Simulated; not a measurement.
Run report: Al8As8H2CO2, geometry relaxation (part 1 of 4)

Al8As8H2CO2 (slab, 21 atoms in the cell), computed with DFT PBE+D3(BJ), scalar-relativistic, plane waves, PAW, no spin polarisation.

The structure derives from an entry of the Crystallography Open Database. The input holds or restrains some coordinates. Forces given for the steps count only the free coordinates. It belongs to a series of runs on one base structure; here: 1 HCOOH a cell, flat, over a bridge Al-As site. Figures and captions count atoms from 1; the log counts them from 0 in places.

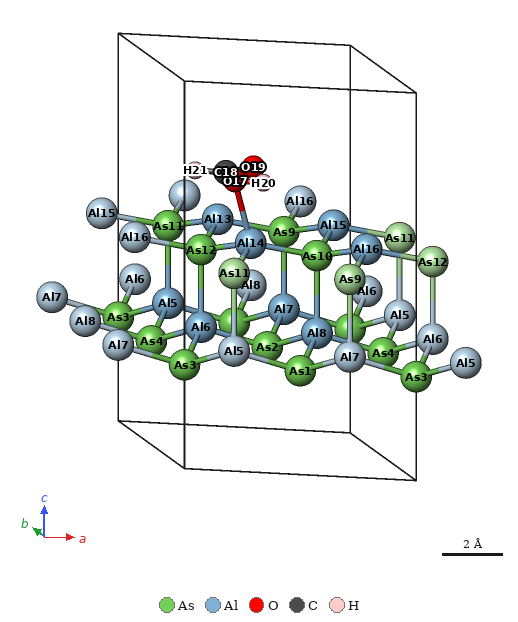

Fig. 1: The structure as given in the input (ball-and-stick view of the cell of the calculation, with the vacuum cut short, seen slightly off an axis; neighbours outside the cell are drawn fainter; atoms are numbered from 1 in the order of the input). An atom can appear more than once, as a periodic image.

**Input file**
```yaml
crystal:
  lattice:
    - [8.0103882437, 0.0, 0.0]
    - [-4.0051941218, 6.9371997132, 0.0]
    - [0.0, 0.0, 22.087784133]
  atoms:
    - { symbol: As, position: [0.5, 0.0, 0.3621911529] }
    - { symbol: As, position: [0.5, 0.5, 0.3621911529] }
    - { symbol: As, position: [0.0, 0.0, 0.3621911529] }
    - { symbol: As, position: [0.0, 0.5, 0.3621911529] }
    - { symbol: Al, position: [0.1666666667, 0.8333333333, 0.3992051341] }
    - { symbol: Al, position: [0.1666666667, 0.3333333333, 0.3992051341] }
    - { symbol: Al, position: [0.6666666667, 0.8333333333, 0.3992051341] }
    - { symbol: Al, position: [0.6666666667, 0.3333333333, 0.3992051341] }
    - { symbol: As, position: [0.6666666667, 0.8333333333, 0.5194689027] }
    - { symbol: As, position: [0.6666666667, 0.3333333333, 0.5194689027] }
    - { symbol: As, position: [0.1666666667, 0.8333333333, 0.5194689027] }
    - { symbol: As, position: [0.1666666667, 0.3333333333, 0.5194689027] }
    - { symbol: Al, position: [0.3333333333, 0.6666666667, 0.544936952] }
    - { symbol: Al, position: [0.3333333333, 0.1666666667, 0.544936952] }
    - { symbol: Al, position: [0.8333333333, 0.6666666667, 0.544936952] }
    - { symbol: Al, position: [0.8333333333, 0.1666666667, 0.544936952] }
    - { symbol: O, position: [0.2371959234, 0.0703947729, 0.6472559527] }
    - { symbol: C, position: [0.25, 0.25, 0.6472559527] }
    - { symbol: O, position: [0.4121757245, 0.4016166811, 0.6472559527] }
    - { symbol: H, position: [0.3575492982, 0.0589514503, 0.6472559527] }
    - { symbol: H, position: [0.1199856262, 0.2594621156, 0.6472559527] }
basis:
  ecutwfc: 420
kpoints:
  mp_grid: { grid: [2, 2, 1] }
hamiltonian:
  xc: pbe
  dispersion: d3bj
scf:
  occupations: { method: gaussian, width: 0.05 }
output:
  forces: true
  eigenvalues: true
  write_density: true
  write_potential: true
  elf: true
  volumetric_format: npy
relax:
  adjacent_minimum: "off"
  f_tol: 0.04
  max_steps: 100
  constraints: [{ sites: [0, 1, 2, 3, 4, 5, 6, 7] }]
efield:
  axis: 3
  dipole_correction: true
  ramp_width: 0.04
```

Hardware: 4 threads of Arm Neoverse V1, 24 GiB of memory available, shared host.

Launched with:
```bash
dft run input.yaml --threads 4 --pin off --max-ram 10240MiB --backend cpu --events-out ev --progress --plain --runs-dir out
```

**Log**
```
Engine: dft, aarch64-unknown-linux-gnu
Pseudopotentials: kind: paw
Pseudopotential: As, paw, valence charge 15, recommended cutoff 420 eV (normal), As.paw
Pseudopotential: Al, paw, valence charge 3, recommended cutoff 420 eV (normal), Al.paw
Pseudopotential: O, paw, valence charge 6, recommended cutoff 420 eV (normal), O.paw
Pseudopotential: C, paw, valence charge 4, recommended cutoff 420 eV (normal), C.paw
Pseudopotential: H, paw, valence charge 1, recommended cutoff 420 eV (normal), H.paw
Functional definition: PBE
  parameter kappa = 0.804
  parameter beta = 0.06672455060314922
  exchange = pbe_x(kappa = kappa, mu = beta*pi^2/3)
  correlation = pbe_c(beta = beta)
Crystal: 21 atoms, lattice volume = 1227.411 Å³
Basis set: ecut = 420 eV, 24043 PW (Γ), exchange–correlation on 108×108×300 points (8 copies of the dense FFT grid, shifted against one another)
Bands: 102, of which v1, the nominal top of the filled ones, is band 81 counted from 1 (80 counted from 0)
Symmetry: 1 space group operations
Space group: P1 (ITA 1), of the structure as read, at distance tolerance 1.1e-4 Å
k-points: 4
Non-local potential: As, projectors of the file, l = 0: 2, l = 1: 2, l = 2: 3, l = 3: 1
Non-local potential: Al, projectors of the file, l = 0: 2, l = 1: 2, l = 2: 1
Non-local potential: O, projectors of the file, l = 0: 2, l = 1: 2, l = 2: 1
Non-local potential: C, projectors of the file, l = 0: 2, l = 1: 2, l = 2: 1
Non-local potential: H, projectors of the file, l = 0: 2, l = 1: 1
PAW form: soft (Blöchl's): semilocal exchange-correlation on the pseudo side does not see the compensation charge
PAW one-centre angular grid: As, 590 points (default); XC on 64 Gauss nodes
PAW one-centre angular grid: Al, 110 points (default); XC on 64 Gauss nodes
PAW one-centre angular grid: O, 110 points (default); XC on 64 Gauss nodes
PAW one-centre angular grid: C, 110 points (default); XC on 64 Gauss nodes
PAW one-centre angular grid: H, 110 points (default); XC on 64 Gauss nodes
Initial density: superposition of atomic densities (neutral atoms: chi_scale 0, normalization atom), corrected by the library's trained network
Initial wavefunctions: pseudopotential atomic-orbital guess
Functional: x = pbe(κ = 0.804, μ = 0.2195149727645171), c = pbe(β = 0.06672455060314922)
SCF iter   1: F=—  HF=-44568.864621 eV  |F-HF|=—  |Δ(HF+E_count)|=         —  Δρ=3.61e-3  dr2=2.35e0  ethr=1.77e-3  p=0.574 e·Å  D=8.46e-2 V/Å  ΔV_dip=-1.87 eV  dr2_dipole=9.23e-1  V_vac-E_F(+/−)=3.53/5.40 eV  ⟨swp⟩=7.8  Hψ=1740  notcnv=0  defer=19
efield: sawtooth ramp at fractional position 0.9847 (placed from the atoms, in the widest stretch of the axis that holds none; the zero of the levels goes with the place), width 0.0400; the density the first Hamiltonian is built on has a dipole p = 0.574 e·Å; the dipole correction subtracts the counter field D = 8.46e-2 V/Å, which shifts the + side's vacuum level by -1.87 eV against the − side's; the planar-averaged density in the ramp window peaks in size at 6.9e-6 e/Å³
preconditioner: auto → Resta (q_TF=auto, 1.947 Å⁻¹)  ε∞=2.3  [insulator: Δε(μ)=0.680 eV  Ē_g=8.280 eV  σ=0.050 eV  W_gap=1.00  n_scr=174 (ndim 8)  ℏωp=9.4 eV  f_vac=0.609  D(μ)=0.00/eV (n_scr^D=0)  ε∞_Penn≈2.3  vacuum switching on, ρ_ref=5.0e-3 e/Å³]
SCF iter   2: F=—  HF=-44572.211367 eV  |F-HF|=—  |Δ(HF+E_count)|=    3.35e0  Δρ=2.82e-2  dr2=1.20e2  ethr=1.45e-3  p=1.406 e·Å  D=2.07e-1 V/Å  ΔV_dip=-4.58 eV  dr2_dipole=5.03e1  V_vac-E_F(+/−)=1.97/6.55 eV  ⟨swp⟩=3.0  Hψ=591  notcnv=0  defer=54  recentre
preconditioner: auto → LDOS  [metal: Δε(μ)=0.049 eV  Ē_g=7.820 eV  σ=0.050 eV  W_gap=0.43  n_scr=174 (ndim 8)  ℏωp=9.2 eV  f_vac=0.610  D(μ)=23.33/eV (n_scr^D=138)  β→1.0]
SCF iter   3: F=—  HF=-44568.787256 eV  |F-HF|=—  |Δ(HF+E_count)|=    3.42e0  Δρ=3.20e-3  dr2=1.76e0  ethr=1.45e-3  p=0.617 e·Å  D=9.09e-2 V/Å  ΔV_dip=-2.01 eV  dr2_dipole=6.85e-1  V_vac-E_F(+/−)=3.42/5.43 eV  ⟨swp⟩=3.0  Hψ=580  notcnv=0  defer=22
SCF iter   4: F=—  HF=-44568.655298 eV  |F-HF|=—  |Δ(HF+E_count)|=   1.32e-1  Δρ=2.35e-3  dr2=8.19e-1  ethr=1.08e-3  p=0.706 e·Å  D=1.04e-1 V/Å  ΔV_dip=-2.30 eV  dr2_dipole=3.04e-1  V_vac-E_F(+/−)=3.20/5.50 eV  ⟨swp⟩=1.0  Hψ=472  notcnv=0  defer=41
SCF iter   5: F=—  HF=-44568.562087 eV  |F-HF|=—  |Δ(HF+E_count)|=   9.32e-2  Δρ=2.14e-3  dr2=3.32e-1  ethr=5.05e-4  p=0.880 e·Å  D=1.30e-1 V/Å  ΔV_dip=-2.87 eV  dr2_dipole=1.08e-1  V_vac-E_F(+/−)=2.76/5.63 eV  ⟨swp⟩=2.2  Hψ=439  notcnv=0  defer=53
SCF iter   6: F=—  HF=-44569.365882 eV  |F-HF|=—  |Δ(HF+E_count)|=   8.04e-1  Δρ=1.72e-2  dr2=2.44e1  ethr=2.05e-4  p=1.088 e·Å  D=1.60e-1 V/Å  ΔV_dip=-3.54 eV  dr2_dipole=9.03e0  V_vac-E_F(+/−)=2.39/5.93 eV  ⟨swp⟩=3.0  Hψ=661  notcnv=0  defer=54  recentre
SCF iter   7: F=—  HF=-44568.704015 eV  |F-HF|=—  |Δ(HF+E_count)|=   6.62e-1  Δρ=8.66e-3  dr2=7.49e0  ethr=2.05e-4  p=0.951 e·Å  D=1.40e-1 V/Å  ΔV_dip=-3.10 eV  dr2_dipole=2.78e0  V_vac-E_F(+/−)=2.59/5.69 eV  ⟨swp⟩=3.0  Hψ=495  notcnv=0  defer=54
SCF iter   8: F=—  HF=-44568.548874 eV  |F-HF|=—  |Δ(HF+E_count)|=   1.55e-1  Δρ=9.73e-4  dr2=3.63e-2  ethr=2.05e-4  p=0.841 e·Å  D=1.24e-1 V/Å  ΔV_dip=-2.74 eV  dr2_dipole=5.71e-3  V_vac-E_F(+/−)=2.82/5.55 eV  ⟨swp⟩=2.2  Hψ=448  notcnv=0  defer=54
SCF iter   9: F=—  HF=-44568.573266 eV  |F-HF|=—  |Δ(HF+E_count)|=   2.44e-2  Δρ=3.87e-3  dr2=1.63e0  ethr=2.24e-5  p=0.903 e·Å  D=1.33e-1 V/Å  ΔV_dip=-2.94 eV  dr2_dipole=5.98e-1  V_vac-E_F(+/−)=2.64/5.58 eV  ⟨swp⟩=2.0  Hψ=561  notcnv=0  defer=54
SCF iter  10: F=—  HF=-44568.565846 eV  |F-HF|=—  |Δ(HF+E_count)|=   7.42e-3  Δρ=1.24e-3  dr2=2.55e-1  ethr=2.24e-5  p=0.800 e·Å  D=1.18e-1 V/Å  ΔV_dip=-2.60 eV  dr2_dipole=1.03e-1  V_vac-E_F(+/−)=2.89/5.49 eV  ⟨swp⟩=2.2  Hψ=562  notcnv=0  defer=54
SCF iter  11: F=—  HF=-44568.544089 eV  |F-HF|=—  |Δ(HF+E_count)|=   2.18e-2  Δρ=3.97e-4  dr2=1.89e-2  ethr=2.24e-5  p=0.852 e·Å  D=1.26e-1 V/Å  ΔV_dip=-2.77 eV  dr2_dipole=6.92e-3  V_vac-E_F(+/−)=2.75/5.52 eV  ⟨swp⟩=1.2  Hψ=467  notcnv=0  defer=54
SCF iter  12: F=—  HF=-44568.543240 eV  |F-HF|=—  |Δ(HF+E_count)|=   8.50e-4  Δρ=1.42e-4  dr2=1.70e-3  ethr=1.17e-5  p=0.864 e·Å  D=1.27e-1 V/Å  ΔV_dip=-2.82 eV  dr2_dipole=5.61e-4  V_vac-E_F(+/−)=2.71/5.52 eV  ⟨swp⟩=1.0  Hψ=366  notcnv=0  defer=54
SCF iter  13: F=—  HF=-44568.543422 eV  |F-HF|=—  |Δ(HF+E_count)|=   1.82e-4  Δρ=1.84e-4  dr2=3.92e-3  ethr=1.05e-6  p=0.865 e·Å  D=1.27e-1 V/Å  ΔV_dip=-2.82 eV  dr2_dipole=1.39e-3  V_vac-E_F(+/−)=2.71/5.52 eV  ⟨swp⟩=2.0  Hψ=365  notcnv=0  defer=54
SCF iter  14: F=—  HF=-44568.543294 eV  |F-HF|=—  |Δ(HF+E_count)|=   1.28e-4  Δρ=7.24e-5  dr2=6.18e-4  ethr=1.05e-6  p=0.863 e·Å  D=1.27e-1 V/Å  ΔV_dip=-2.81 eV  dr2_dipole=2.13e-4  V_vac-E_F(+/−)=2.71/5.52 eV  ⟨swp⟩=1.0  Hψ=354  notcnv=0  defer=54
SCF iter  15: F=—  HF=-44568.543322 eV  |F-HF|=—  |Δ(HF+E_count)|=   2.81e-5  Δρ=1.03e-4  dr2=1.22e-3  ethr=3.82e-7  p=0.863 e·Å  D=1.27e-1 V/Å  ΔV_dip=-2.81 eV  dr2_dipole=4.31e-4  V_vac-E_F(+/−)=2.71/5.52 eV  ⟨swp⟩=1.0  Hψ=354  notcnv=0  defer=54
SCF iter  16: F=—  HF=-44568.543281 eV  |F-HF|=—  |Δ(HF+E_count)|=   4.09e-5  Δρ=4.45e-5  dr2=2.12e-4  ethr=3.82e-7  p=0.862 e·Å  D=1.27e-1 V/Å  ΔV_dip=-2.81 eV  dr2_dipole=7.46e-5  V_vac-E_F(+/−)=2.71/5.52 eV  ⟨swp⟩=1.0  Hψ=354  notcnv=0  defer=54
SCF iter  17: F=-44568.543268 eV  HF=-44568.543273 eV  |F-HF|=4.81e-6  |Δ(HF+E_count)|=   8.06e-6  Δρ=8.84e-6  dr2=4.32e-6  ethr=2.47e-8  p=0.862 e·Å  D=1.27e-1 V/Å  ΔV_dip=-2.81 eV  dr2_dipole=1.23e-6  V_vac-E_F(+/−)=2.71/5.52 eV  ⟨swp⟩=23.8  Hψ=3724  notcnv=0
SCF 1 converged in 17 iterations: F = -44568.543268 eV  dr2 = 4.32e-6
  greatest PAW one-centre occupation: 0.999 electrons in one spin orbital (limit 2), on the As atom at site 1 (counted from 0), in its partial waves of l = 2
relax step   1: F+E_penalty+E_count = -44568.54326814 eV  Δ(F+E_penalty+E_count) = +0.000e0 eV  max|allowed force component| = 3.202e0 eV/Å  Δτ_max = 0.0000 Å  (17 SCF iters, dr2 threshold 4.00e-5 eV, accepted)
Initial density: handed on by an earlier stage of this run
Initial wavefunctions: those handed on with the density
iter 1 solved again at ethr=2.70e-4 eV; its pass at ethr=3.10e-3 eV (dr2=4.37e-1 eV) is discarded
SCF iter   1: F=—  HF=-44569.072267 eV  |F-HF|=—  |Δ(HF+E_count)|=         —  Δρ=8.18e-3  dr2=4.39e-1  ethr=2.70e-4  p=0.862 e·Å  D=1.27e-1 V/Å  ΔV_dip=-2.81 eV  dr2_dipole=1.63e-2  V_vac-E_F(+/−)=2.69/5.50 eV  ⟨swp⟩=1.0  Hψ=1427  notcnv=0  defer=54
efield: sawtooth ramp at fractional position 0.9847 (handed on by an earlier solve), width 0.0400; the density the first Hamiltonian is built on has a dipole p = 0.862 e·Å; the dipole correction subtracts the counter field D = 1.27e-1 V/Å, which shifts the + side's vacuum level by -2.81 eV against the − side's; the planar-averaged density in the ramp window peaks in size at 5.1e-7 e/Å³
preconditioner: auto → LDOS  [insulator: Δε(μ)=0.154 eV  Ē_g=8.237 eV  σ=0.050 eV  W_gap=0.97  n_scr=174 (ndim 8)  ℏωp=9.4 eV  f_vac=0.610  D(μ)=1.41/eV (n_scr^D=2)  ε∞_Penn≈2.3  β→1.0]
SCF iter   2: F=—  HF=-44569.028756 eV  |F-HF|=—  |Δ(HF+E_count)|=   4.35e-2  Δρ=3.54e-3  dr2=2.02e-1  ethr=2.70e-4  p=0.864 e·Å  D=1.27e-1 V/Å  ΔV_dip=-2.81 eV  dr2_dipole=1.10e-2  V_vac-E_F(+/−)=2.72/5.53 eV  ⟨swp⟩=4.0  Hψ=694  notcnv=0  defer=54
SCF iter   3: F=—  HF=-44568.975676 eV  |F-HF|=—  |Δ(HF+E_count)|=   5.31e-2  Δρ=5.96e-4  dr2=8.05e-3  ethr=1.25e-4  p=0.870 e·Å  D=1.28e-1 V/Å  ΔV_dip=-2.83 eV  dr2_dipole=1.34e-3  V_vac-E_F(+/−)=2.68/5.51 eV  ⟨swp⟩=3.0  Hψ=570  notcnv=0  defer=54
SCF iter   4: F=—  HF=-44568.975016 eV  |F-HF|=—  |Δ(HF+E_count)|=   6.61e-4  Δρ=2.42e-4  dr2=9.68e-4  ethr=4.97e-6  p=0.874 e·Å  D=1.29e-1 V/Å  ΔV_dip=-2.85 eV  dr2_dipole=3.54e-5  V_vac-E_F(+/−)=2.67/5.51 eV  ⟨swp⟩=2.0  Hψ=554  notcnv=0  defer=54
SCF iter   5: F=—  HF=-44568.975373 eV  |F-HF|=—  |Δ(HF+E_count)|=   3.57e-4  Δρ=1.17e-4  dr2=4.02e-4  ethr=5.97e-7  p=0.876 e·Å  D=1.29e-1 V/Å  ΔV_dip=-2.85 eV  dr2_dipole=3.04e-6  V_vac-E_F(+/−)=2.66/5.52 eV  ⟨swp⟩=2.0  Hψ=512  notcnv=0  defer=54
SCF iter   6: F=-44568.975410 eV  HF=-44568.975420 eV  |F-HF|=1.04e-5  |Δ(HF+E_count)|=   4.76e-5  Δρ=5.69e-5  dr2=7.89e-5  ethr=6.17e-8  p=0.876 e·Å  D=1.29e-1 V/Å  ΔV_dip=-2.85 eV  dr2_dipole=3.20e-6  V_vac-E_F(+/−)=2.66/5.51 eV  ⟨swp⟩=21.2  Hψ=4021  notcnv=0
SCF 2 converged in 6 iterations: F = -44568.975410 eV  dr2 = 7.89e-5
[... from here on the iterations of each SCF are left out, up to the last one ...]
relax step   2: F+E_penalty+E_count = -44568.97541002 eV  Δ(F+E_penalty+E_count) = -4.321e-1 eV  max|allowed force component| = 2.013e0 eV/Å  Δτ_max = 0.1948 Å  (6 SCF iters, dr2 threshold 1.00e-4 eV, accepted)
[... from here on the SCF iterations and repeated set-up lines of each step are left out, up to the last step ...]
SCF 3 converged in 6 iterations: F = -44569.209599 eV  dr2 = 4.89e-5
relax step   3: F+E_penalty+E_count = -44569.20959859 eV  Δ(F+E_penalty+E_count) = -2.342e-1 eV  max|allowed force component| = 6.475e-1 eV/Å  Δτ_max = 0.1942 Å  (6 SCF iters, dr2 threshold 1.00e-4 eV, accepted)
SCF 4 converged in 6 iterations: F = -44569.294380 eV  dr2 = 2.86e-5
relax step   4: F+E_penalty+E_count = -44569.29438008 eV  Δ(F+E_penalty+E_count) = -8.478e-2 eV  max|allowed force component| = 9.232e-1 eV/Å  Δτ_max = 0.1948 Å  (6 SCF iters, dr2 threshold 4.34e-5 eV, accepted)
SCF 5 converged in 6 iterations: F = -44569.396687 eV  dr2 = 8.52e-5
relax step   5: F+E_penalty+E_count = -44569.39668683 eV  Δ(F+E_penalty+E_count) = -1.023e-1 eV  max|allowed force component| = 4.563e-1 eV/Å  Δτ_max = 0.1935 Å  (6 SCF iters, dr2 threshold 8.82e-5 eV, accepted)
SCF 6 converged in 8 iterations: F = -44569.448082 eV  dr2 = 1.24e-5
relax step   6: F+E_penalty+E_count = -44569.44808200 eV  Δ(F+E_penalty+E_count) = -5.140e-2 eV  max|allowed force component| = 3.100e-1 eV/Å  Δτ_max = 0.1918 Å  (8 SCF iters, dr2 threshold 5.08e-5 eV, accepted)
SCF 7 converged in 10 iterations: F = -44569.505373 eV  dr2 = 9.38e-6
relax step   7: F+E_penalty+E_count = -44569.50537339 eV  Δ(F+E_penalty+E_count) = -5.729e-2 eV  max|allowed force component| = 2.243e-1 eV/Å  Δτ_max = 0.2000 Å  (10 SCF iters, dr2 threshold 2.35e-5 eV, accepted)
SCF 8 converged in 10 iterations: F = -44569.586018 eV  dr2 = 1.57e-6
```

The PBE+D3(BJ) relaxation behind this (21 atoms in its input) took 8.7 min on 4 threads of Arm Neoverse V1. The machine was shared, so the time is rough. The program was a development build.
